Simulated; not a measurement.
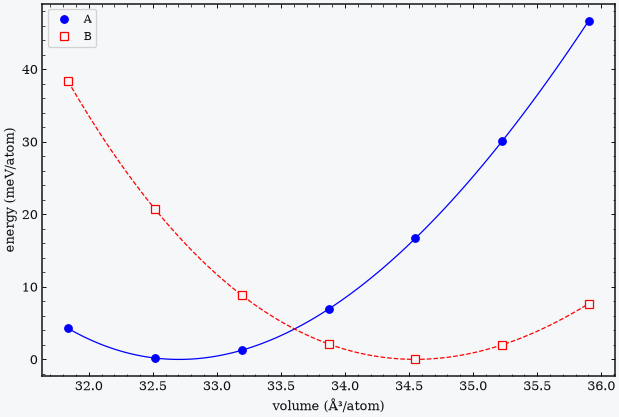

The figure compares two calculations of the energy against volume, each curve from its own zero. The first is for Bi₂Te₃, space group R-3m (No. 166).

The cell holds 5 atoms.

Calculation: plane-wave DFT, no spin polarisation; energies at scaled volumes of the given cell, shape and fractions fixed, counted from the fit's minimum, third-order Birch-Murnaghan fit. Level: BLYP with D4.

- k mesh: 7×7×7
- occupations: Fermi–Dirac
- smearing width: 0.05 eV
- potentials: built-in PAW
- wave cutoff: 420 eV
- density cutoff: 1680 eV

In the second, the level changes from BLYP with D4 to PBEsol with D4.

Which of A and B is the second calculation, and what did the change do?

Answer. A. The equilibrium volume falls from 34.55 to 32.70 Å³/atom (−5.4 %) and the bulk modulus rises from 49.7 to 56.9 GPa (+14 %).

For BLYP with D4, limits of the calculation: the functional was run on potentials made for another functional; spin-orbit coupling left out, heavy elements; the atomic fractions, and in a volume scan the shape, are frozen while scaling, which makes layered, chain and framework solids too stiff.

For PBEsol with D4, limits of the calculation: spin-orbit coupling left out, heavy elements; the atomic fractions, and in a volume scan the shape, are frozen while scaling, which makes layered, chain and framework solids too stiff.

V0 and the bulk modulus come from third-order Birch–Murnaghan fits.

Wall times with 5 atoms in the input: PBEsol+D4 single point (7 runs), 24 to 35 s each; BLYP+D4 single point (7 runs), 22 to 34 s each; BLYP+D4 equation of state, 3.3 min; PBEsol+D4 equation of state, 3.3 min. They ran on 2 threads of Intel Xeon at 2.5 GHz (Skylake/Cascade Lake). Each time covers all that its run computed. The hosts were shared, and the program was a development build.
